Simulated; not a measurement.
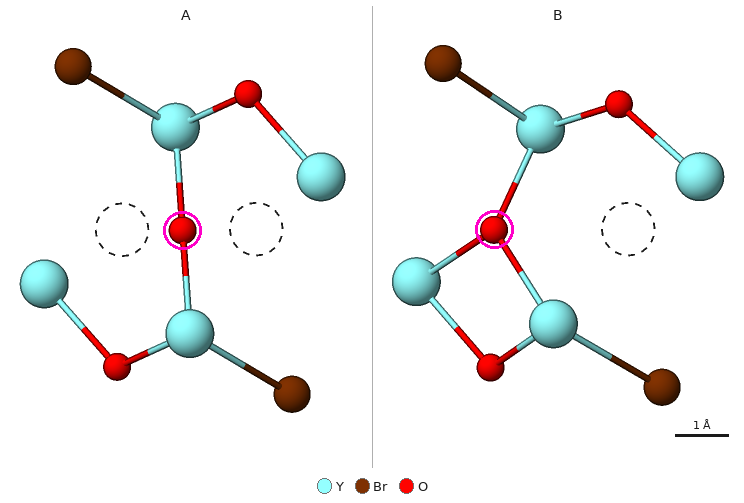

A vacancy jump of oxygen in YBrO (R-3m phase), in a cell of charge +2 (on a uniform background) with 23 atoms, whose images lie 7.6 Å apart. One frame is the relaxed vacancy; in the other the neighbouring O atom (ringed) was set half-way along its jump of 2.77 Å and all atoms were relaxed in the symmetry of that start. Dashed circles mark empty sites. A ball-and-stick model of the slice 3.8 Å thick through the jump, out to 4.2 Å from its middle, seen across the jump.

Theory: DFT PBEsol, scalar-relativistic, plane waves, PAW. Set-up: plane-wave cutoff 420 eV; k-point mesh 3 × 3 × 4; occupations gaussian; smearing width 0.05 eV; no spin polarisation; atoms relaxed in a fixed cell; force threshold 0.02 eV/Å.

Q: Which frame is the half-way one, and how far apart are the two in energy?

A: Frame A is the half-way start after relaxation. It lies 0.60 eV above the relaxed vacancy. The atom stays half-way, on the straight line. The symmetry of the start was kept and can hold it there, so for a path with one hump at the middle this is the barrier or an upper bound to it. There it has 2 Y as nearest neighbours, the closest at 2.11 Å. The gap on the mesh is 2.15 eV with the relaxed vacancy and 2.78 eV half-way.

Limits of the set-up: the periodic images lie only 7.6 Å apart, so the values are limited by the cell's size; the cell is charged, on a uniform background, and energies carry no finite-size correction.

Run times: of two of the runs behind this (PBEsol relaxation; inputs of 23 atoms), the shorter took 3.1 min of wall time and the longer 3.9 min, on 4 threads of Arm Neoverse V1. Launch command: `dft run input.yaml --threads 4 --pin off --max-ram 9216MiB --backend cpu --events-out ev --progress --plain --runs-dir out`. The hosts were shared with other jobs. The program was a development build.
